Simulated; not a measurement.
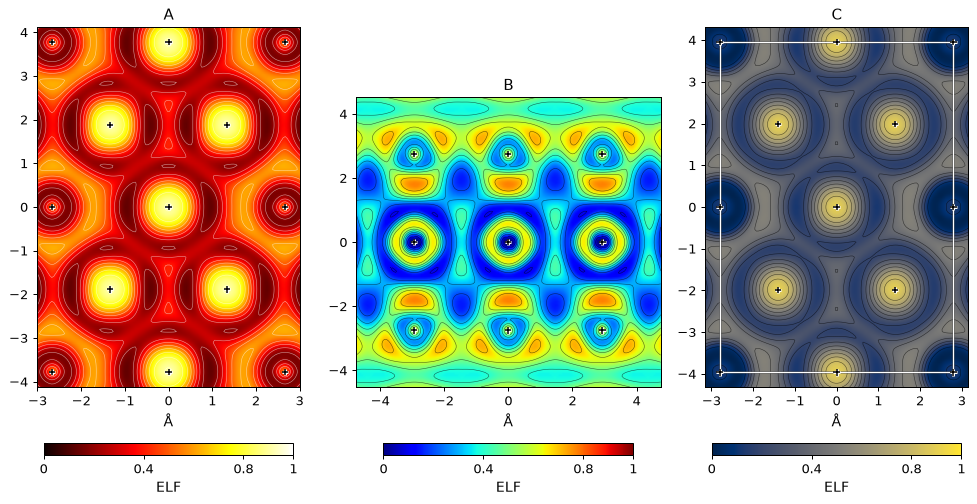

The ELF of 3 systems, each on a plane through atoms (crosses mark nuclei in the plane).

These are results of DFT PBEsol, scalar-relativistic, plane waves, PAW, not measurements.

System 1: AlFe3, the (011) plane of the conventional cell. Space group Fm-3m; a structure from a database of computed crystals, not necessarily the ambient phase; changed on purpose from its base cell (volume × 0.97); computed pressure about 6 GPa in this cell; spin-polarised.

System 2: Mn3Si, the (011) plane of the conventional cell. Space group Fm-3m; changed on purpose from its base cell (volume × 0.88); computed pressure about 39 GPa in this cell; spin-polarised.

```xyz
16
Lattice="5.3324 0.0000 0.0000 0.0000 5.3324 0.0000 0.0000 0.0000 5.3324" Properties=species:S:1:pos:R:3 pbc="T T T"
Mn    2.6662    0.0000    0.0000
Mn    0.0000    2.6662    0.0000
Mn    0.0000    0.0000    2.6662
Mn    2.6662    2.6662    2.6662
Mn    1.3331    1.3331    1.3331
Mn    3.9993    3.9993    1.3331
Mn    3.9993    1.3331    3.9993
Mn    1.3331    3.9993    3.9993
Mn    3.9993    1.3331    1.3331
Mn    1.3331    3.9993    1.3331
Mn    1.3331    1.3331    3.9993
Mn    3.9993    3.9993    3.9993
Si    0.0000    0.0000    0.0000
Si    2.6662    2.6662    0.0000
Si    2.6662    0.0000    2.6662
Si    0.0000    2.6662    2.6662
```

System 3: TiSi2, the (010) plane of the conventional cell. Space group Immm; a structure from a database of computed crystals, not necessarily the ambient phase; computed without spin polarisation.

```xyz
6
Lattice="2.9341 0.0000 0.0000 0.0000 3.3887 0.0000 0.0000 0.0000 8.3349" Properties=species:S:1:pos:R:3 pbc="T T T"
Ti    0.0000    0.0000    0.0000
Ti    1.4670    1.6943    4.1675
Si    0.0000    0.0000    2.7537
Si    1.4670    1.6943    6.9212
Si    0.0000    0.0000    5.5812
Si    1.4670    1.6943    1.4138
```

Which map belongs to which system?

Answer. Panel A is system 2, Mn3Si: the plane holds Mn and Si. Mn–Si (2.31 Å): the ELF peaks at about 0.60 in the valence shell of Si, 0.9 Å from its nucleus, and is about 0.35 at the midpoint. Panel B is system 3, TiSi2: the plane holds Ti and Si. Ti–Ti (2.93 Å): the ELF is about 0.35 at the midpoint. Panel C is system 1, AlFe3: the plane holds Al and Fe. Al–Fe (2.43 Å): the ELF is about 0.35 at the midpoint.

Wall-clock times: PBEsol single point (2 runs, 4 atoms), 53 s to 2.9 min each on one thread of AMD EPYC (Zen 3); PBEsol cell relaxation (3 atoms), 8.7 min on one thread of Intel Xeon at 2.5 GHz (Skylake/Cascade Lake). Launch command: `dft run input.yaml --threads 1 --pin off --max-ram 2560MiB --backend cpu --events-out ev --progress --plain --runs-dir out`. The times give a sense of scale, and aren't a controlled comparison. The hosts were shared, so the times are rough. The program was a development build.
